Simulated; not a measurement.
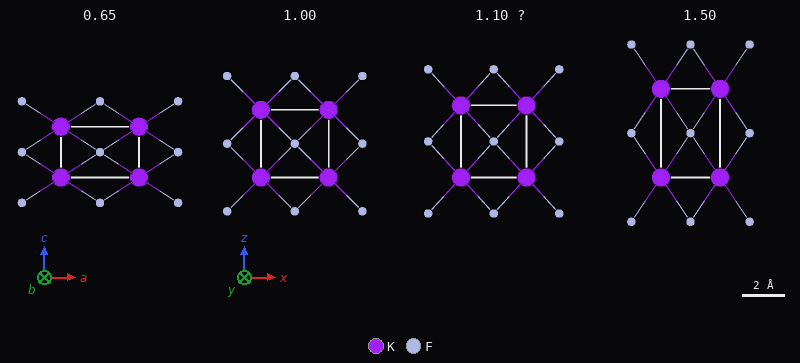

Crystalline KF (Pm-3m): the ratio of the cell's length along z to its lengths across, counted as 1 for the reference, is changed at fixed volume (a tetragonal or Bain path), with the atoms kept at their fractional coordinates. x, y and z are the Cartesian axes of the input. A ball-and-stick model of the cell of the calculation, seen along the b axis.

These are results of DFT LDA, scalar-relativistic, plane waves, PAW, not measurements. Set-up: plane-wave cutoff 420 eV; k-point mesh 8 × 8 × 8; occupations gaussian; smearing width 0.05 eV; no spin polarisation. Energies (free energies at the smearing named) are counted from the cell as listed in its source, which wasn't relaxed.

```tsv
axial ratio over its reference value	energy change (meV/atom)
0.650	669
0.707	400
0.780	192
0.850	80
0.920	21
0.960	5
1.000	0
1.050	7
1.100	?
1.200	103
1.300	219
1.414	395
1.500	557
```

Fill in the missing row.

A straight line between the two neighbours gives 39 meV/atom. A cubic through the four nearest rows (1.000, 1.050, 1.200, 1.300) gives, with Lagrange weights, (−0.3333)(0) + (1.0667)(7) + (0.3333)(103) + (−0.0667)(219) = 27 meV/atom. The calculation gives 27 meV/atom, so the cubic is right to the digits shown and the straight line 12 meV/atom too high, as the curve bends upwards here.

The whole profile:

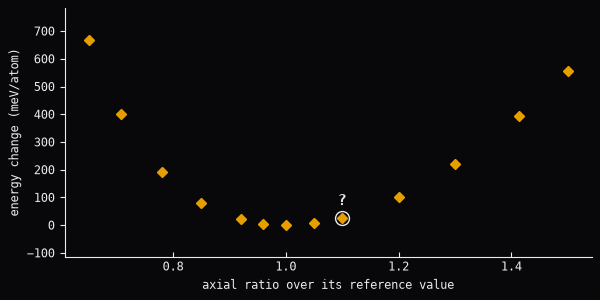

Timing: 13 of the runs behind this (LDA single point; inputs of 2 atoms) took 1.1 to 3 s of wall time each (median 1.7 s), on one thread (processor not recorded). Launch command: `dft run input.yaml --threads 1 --pin off --max-ram 1228MiB --backend cpu --events-out ev --progress --plain --runs-dir out`. The program was a development build.
